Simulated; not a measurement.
Single-point calculation, with input and output: BaTiO3 (charge −1) (part 2 of 2)

BaTiO3 (interface cell, 30 atoms in the cell, total charge −1); DFT, PBE, plane waves, PAW, no spin polarisation; cutoff 420 eV, 6×6×2 k-mesh, tetrahedron_uncorrected. The structure derives from an entry of the Crystallography Open Database.

### Output, continued
```
  k-point 0: bands = ["-46.9324", "-46.9324", "-46.6572", "-46.6572", "-46.6567", "-46.6567", "-23.1625", "-23.1625", "-23.1624", "-23.1624", "-23.1574", "-23.1574", "-22.9298", "-22.9298", "-22.9287", "-22.9287", "-22.9210", "-22.9210", "-22.9200", "-22.9200", "-22.8891", "-22.8868", "-22.8764", "-22.8741", "-15.6588", "-15.6066", "-15.4623", "-15.3983", "-14.8296", "-14.8192", "-7.1811", "-7.1700", "-6.9035", "-6.7379", "-6.6283", "-6.4731", "-6.4731", "-6.4690", "-6.4690", "-6.3655", "-6.3292", "-6.3292", "-6.2929", "-6.2929", "-6.2664", "-6.2664", "-6.2215", "-6.2215", "-1.9919", "-1.3577", "-1.3577", "-1.1716", "-1.1716", "-1.0784", "-0.8916", "-0.8916", "-0.8182", "-0.6508", "-0.6508", "-0.2955", "-0.2955", "-0.2469", "-0.2469", "-0.1257", "0.0012", "0.2891", "5.2025", "5.7451", "5.8050", "6.2472", "6.2472", "6.2554", "6.4429", "6.4429", "6.4642", "6.4642", "6.5312", "6.5312", "6.6294", "6.6572", "6.9308", "7.0116", "7.0116", "7.2347", "7.2347", "7.2656", "7.2656", "7.3152", "7.4159", "7.4159", "7.8615", "7.8615", "7.9552", "7.9552", "7.9766", "7.9766", "8.0812", "8.1600", "8.2868", "8.2868", "8.4456", "8.5923", "8.5923", "8.6318", "8.8279", "8.8414", "9.0373", "9.0373", "9.1427", "9.2988", "9.2988", "9.4904", "9.4904", "9.5661", "9.5708", "9.5746", "9.5746", "9.6788", "9.8437", "9.8437", "11.6341", "11.6341", "11.7607", "12.1854", "12.2194", "12.2194", "12.5760", "12.5760", "12.6772", "13.1180", "13.1846", "13.1846", "13.3142", "13.3142", "13.5299", "13.5527", "13.5527", "13.6858", "13.7859", "13.7859", "13.9934", "13.9934", "14.3856", "14.3856", "15.0000", "15.0000", "15.1185", "15.3597", "15.3597", "15.5430", "15.5430", "15.5652"]
  k-point 1: bands = ["-46.9324", "-46.9324", "-46.6572", "-46.6572", "-46.6567", "-46.6567", "-23.1625", "-23.1625", "-23.1625", "-23.1625", "-23.1574", "-23.1574", "-22.9293", "-22.9293", "-22.9293", "-22.9293", "-22.9205", "-22.9205", "-22.9205", "-22.9205", "-22.8881", "-22.8881", "-22.8751", "-22.8751", "-15.6366", "-15.6366", "-15.4265", "-15.4265", "-14.8243", "-14.8243", "-7.1716", "-7.1716", "-6.8596", "-6.8596", "-6.4710", "-6.4710", "-6.4710", "-6.4710", "-6.4625", "-6.4625", "-6.3169", "-6.3169", "-6.3169", "-6.3169", "-6.2382", "-6.2382", "-6.2382", "-6.2382", "-1.6962", "-1.6962", "-1.2847", "-1.2847", "-1.2847", "-1.2847", "-0.7540", "-0.7540", "-0.7540", "-0.7540", "-0.2684", "-0.2684", "-0.2684", "-0.2684", "-0.2010", "-0.2010", "0.0324", "0.0324", "5.3719", "5.3719", "6.1485", "6.1485", "6.3057", "6.3057", "6.3057", "6.3057", "6.5467", "6.5467", "6.5467", "6.5467", "6.6469", "6.6469", "7.0689", "7.0689", "7.0689", "7.0689", "7.1092", "7.1092", "7.3822", "7.3822", "7.3822", "7.3822", "7.8797", "7.8797", "7.8797", "7.8797", "7.9797", "7.9797", "8.1563", "8.1563", "8.1563", "8.1563", "8.6860", "8.6860", "8.7537", "8.7537", "8.7537", "8.7537", "9.0287", "9.0287", "9.1267", "9.1267", "9.5204", "9.5204", "9.5204", "9.5204", "9.6315", "9.6315", "9.6421", "9.6421", "9.6421", "9.6421", "11.8832", "11.8832", "11.8832", "11.8832", "11.9405", "11.9405", "12.8589", "12.8589", "12.8589", "12.8589", "12.9318", "12.9318", "13.5875", "13.5875", "13.5875", "13.5875", "13.6184", "13.6184", "13.7802", "13.7802", "13.7802", "13.7802", "14.7247", "14.7247", "14.7247", "14.7247", "15.2035", "15.2035", "15.2035", "15.2035", "15.5211", "15.5211"]
  k-point 2: bands = ["-46.9324", "-46.9324", "-46.6572", "-46.6571", "-46.6568", "-46.6567", "-23.1626", "-23.1625", "-23.1625", "-23.1625", "-23.1576", "-23.1576", "-22.9300", "-22.9293", "-22.9291", "-22.9288", "-22.9217", "-22.9212", "-22.9209", "-22.9198", "-22.8879", "-22.8859", "-22.8766", "-22.8749", "-15.6491", "-15.6051", "-15.4513", "-15.3976", "-14.8322", "-14.8237", "-7.2100", "-7.1709", "-6.9345", "-6.7967", "-6.7038", "-6.5028", "-6.4871", "-6.4712", "-6.4450", "-6.3970", "-6.3427", "-6.3046", "-6.2964", "-6.2946", "-6.2762", "-6.2723", "-6.2410", "-6.2320", "-1.9516", "-1.2879", "-1.2303", "-1.0989", "-1.0899", "-1.0148", "-0.8505", "-0.8463", "-0.7701", "-0.6149", "-0.4603", "-0.2688", "-0.2228", "-0.1938", "-0.1542", "-0.1293", "-0.0111", "0.2429", "5.3242", "5.6710", "5.8086", "6.2286", "6.2418", "6.2684", "6.2725", "6.4327", "6.4437", "6.5096", "6.5464", "6.5537", "6.5537", "6.6910", "6.8671", "6.9882", "6.9924", "7.1924", "7.1980", "7.2259", "7.2495", "7.2641", "7.2680", "7.4138", "7.5888", "7.6314", "7.8299", "7.9195", "7.9420", "7.9475", "7.9963", "8.2951", "8.2992", "8.3238", "8.3443", "8.5558", "8.5659", "8.6143", "8.6440", "8.6679", "8.8209", "8.9720", "9.0715", "9.1905", "9.1976", "9.2913", "9.2940", "9.3985", "9.4652", "9.5084", "9.5930", "9.5967", "9.7080", "9.8128", "11.7052", "11.8665", "11.9282", "12.1613", "12.2970", "12.3685", "12.6275", "12.7708", "12.7832", "13.1286", "13.1496", "13.1920", "13.3565", "13.4066", "13.4252", "13.5895", "13.5992", "13.6557", "13.7087", "13.8350", "13.9757", "14.0183", "14.5306", "14.6283", "14.8061", "14.8622", "15.1283", "15.3052", "15.4751", "15.6081", "15.6501", "15.7632"]
  k-point 13: bands = ["-46.9324", "-46.9324", "-46.6570", "-46.6570", "-46.6569", "-46.6569", "-23.1631", "-23.1631", "-23.1624", "-23.1624", "-23.1582", "-23.1582", "-22.9304", "-22.9304", "-22.9271", "-22.9271", "-22.9257", "-22.9257", "-22.9197", "-22.9197", "-22.8805", "-22.8805", "-22.8804", "-22.8804", "-15.6076", "-15.6076", "-15.4035", "-15.4035", "-14.8406", "-14.8406", "-7.0778", "-7.0778", "-7.0602", "-7.0602", "-6.9778", "-6.9778", "-6.5193", "-6.5193", "-6.4469", "-6.4469", "-6.3536", "-6.3536", "-6.2519", "-6.2519", "-6.2507", "-6.2507", "-6.2339", "-6.2339", "-1.5587", "-1.5587", "-0.8229", "-0.8229", "-0.7937", "-0.7937", "-0.4407", "-0.4407", "-0.3762", "-0.3762", "-0.0984", "-0.0984", "-0.0819", "-0.0819", "0.0021", "0.0021", "0.0053", "0.0053", "5.7291", "5.7291", "5.8650", "5.8650", "5.8861", "5.8861", "6.3559", "6.3559", "6.4438", "6.4438", "6.4574", "6.4574", "6.5426", "6.5426", "6.5988", "6.5988", "6.9173", "6.9173", "6.9283", "6.9283", "7.1946", "7.1946", "7.2502", "7.2502", "7.4393", "7.4393", "7.4872", "7.4872", "7.7230", "7.7230", "7.8755", "7.8755", "8.1612", "8.1612", "8.3102", "8.3102", "8.5059", "8.5059", "8.5497", "8.5497", "8.6075", "8.6075", "8.6910", "8.6910", "8.8108", "8.8108", "8.8980", "8.8980", "9.3258", "9.3258", "9.3318", "9.3318", "9.4972", "9.4972", "12.3845", "12.3845", "12.4800", "12.4800", "12.6587", "12.6587", "12.9935", "12.9935", "13.1248", "13.1248", "13.1300", "13.1300", "13.1768", "13.1768", "13.3175", "13.3175", "13.3421", "13.3421", "13.8909", "13.8909", "14.3632", "14.3632", "14.4529", "14.4529", "15.2964", "15.2964", "15.4979", "15.4979", "15.6530", "15.6530", "15.6869", "15.6869"]
```

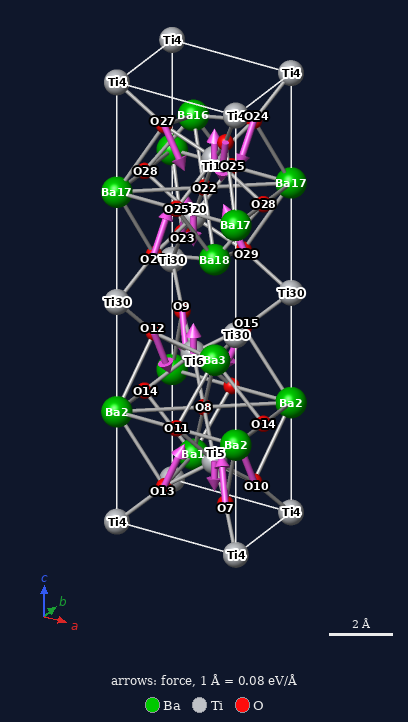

Forces on the atoms as pink arrows (ball-and-stick view of the cell of the calculation, seen slightly off an axis; atoms are numbered from 1 in the order of the input); the smallest are left out. The largest act on O7, O9, O10, O12, O13, O15 and 6 more (0.13 eV/Å); Ti5, Ti6, Ti19, Ti20 (0.08 eV/Å). The geometry is not a stationary point of this energy.

### Summary

```json
{"quantity": "outcome", "value": "converged"}
{"quantity": "electrons treated", "value": "241"}
{"quantity": "free energy", "value": "−60939.2216 eV"}
{"quantity": "Fermi energy", "value": "11.892 eV"}
{"quantity": "gap on the k-point mesh", "value": "none (metallic)"}
{"quantity": "largest force (length of the vector)", "value": "0.129 eV/Å"}
{"quantity": "wall time", "value": "48 s (CPU time 3 min)"}
{"quantity": "peak memory", "value": "1.9 GiB"}
```

Settings noted for this run: total_charge set to -1; scf.occupations.width removed; scf.occupations.method set to tetrahedron_uncorrected (from gaussian). The cell is charged and computed with a neutralising background, so its energy and pressure depend on the cell and aren't those of a real crystal. The cell holds an odd number of electrons but the run has no spin polarisation.

Hardware used: 4 threads of Intel Xeon at 2.5 GHz (Skylake/Cascade Lake). The host was shared, and the program was a development build.
